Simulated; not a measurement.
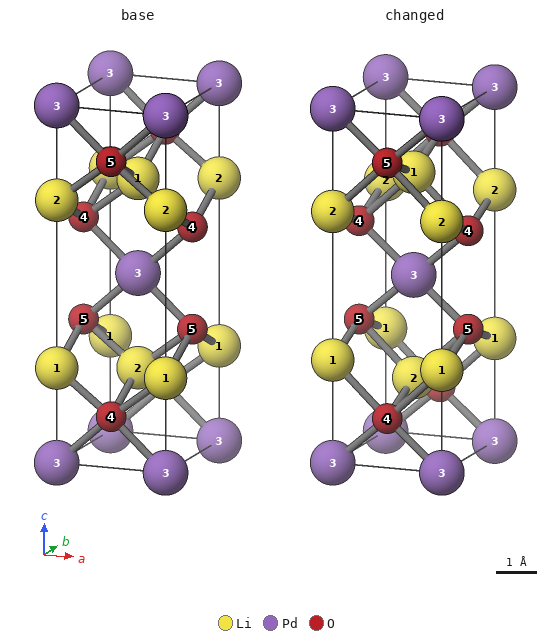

Left: a symmetric starting cell of Li2PdO2. Right: the same structure after one change, at the same scale. The picture is a ball-and-stick view of the conventional cell (2 times the calculation's cell), seen slightly off an axis. Lengths and directions refer to the drawn axes.

These are results of an electronic-structure code, DFT PBE, scalar-relativistic, plane waves, PAW, not measurements. Set-up: plane-wave cutoff 420 eV; k-point mesh 12 × 12 × 12; occupations gaussian; smearing width 0.02 eV; no spin polarisation.

What was changed?

The cell is strained by +0.3 % along a, −0.9 % along c, −1.6 % along b (volume −2.2 %) and atoms are displaced by up to 0.23 Å (root mean square over those that move 0.17 Å) relative to the cell: Li2 0.23 Å along −c, O5 0.04 Å along +c. No relaxation follows. The starting cell wasn't computed here and needn't be at equilibrium, so pressure and forces aren't due to the change alone.

What does the change do?

The pressure is 11.0 GPa (not all of it need come from the change, since the unchanged cell can be under pressure at this level too). The principal stresses (compression positive) are 17.4 GPa along a, 13.6 GPa along c, 2.0 GPa along b. The largest forces, 2.2 eV/Å, act on O4 and O5; on O4 it points along +c. The forces have little in common with the displacements (cosine −0.01). Some distances before and after: Li–O 1.875 → 2.045 Å, Li–O 2.059 → 1.954 Å, O–Pd 2.000 → 1.971 Å. The space group stays Immm (No. 71).

Time and hardware: the PBE single point behind this (5 atoms in its input) took 12 s (wall time) on one thread (processor not recorded). The program was a development build.
